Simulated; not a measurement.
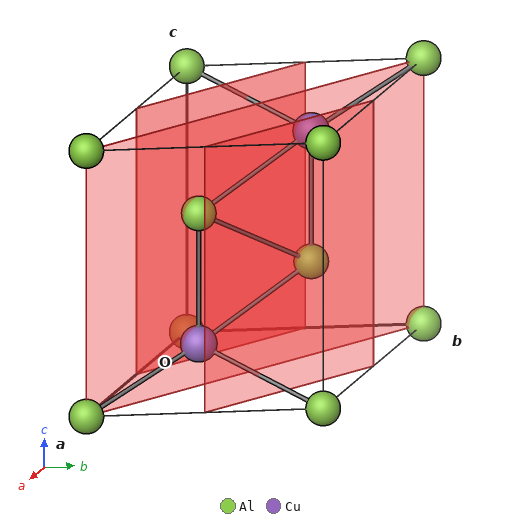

For Al₃Cu₂, the end point of a relaxation with the program, DFT PBEsol, scalar-relativistic, plane waves, PAW: every member of one family of equally spaced planes, hx + ky + lz = a whole number, that cuts the unit cell is shaded (one member passes through the origin O, touching the cell only at an edge or corner). All values are computed from the atomic coordinates in the standard setting (tolerance 0.002 Å).

a = 4.099 Å, b = 4.099 Å, c = 4.981 Å, α = 90.00°, β = 90.00°, γ = 120.00°.

Question: What are the Miller indices?

Answer: (2 2 0), in four indices (2 2 −4 0); the opposite sign names the same planes. The member next to the origin meets the axes a at 1/2, b at 1/2, c never.

Question: What is the spacing?

Answer: d = 1.025 Å.

Question: Which atoms of the cell lie in these planes (within 0.03 Å)?

Answer: all 3 Al, all 2 Cu.

Question: The space group is P-3m1, No. 164. How many reflections hkl are equivalent to this one (itself included), and does it occur?

Answer: 6 reflections are equivalent in the Laue class -3m. The space group allows the reflection.

Time and hardware: the PBEsol cell relaxation behind this (5 atoms in its input) took 77 s (wall time) on one thread (processor not recorded). The program was a development build.
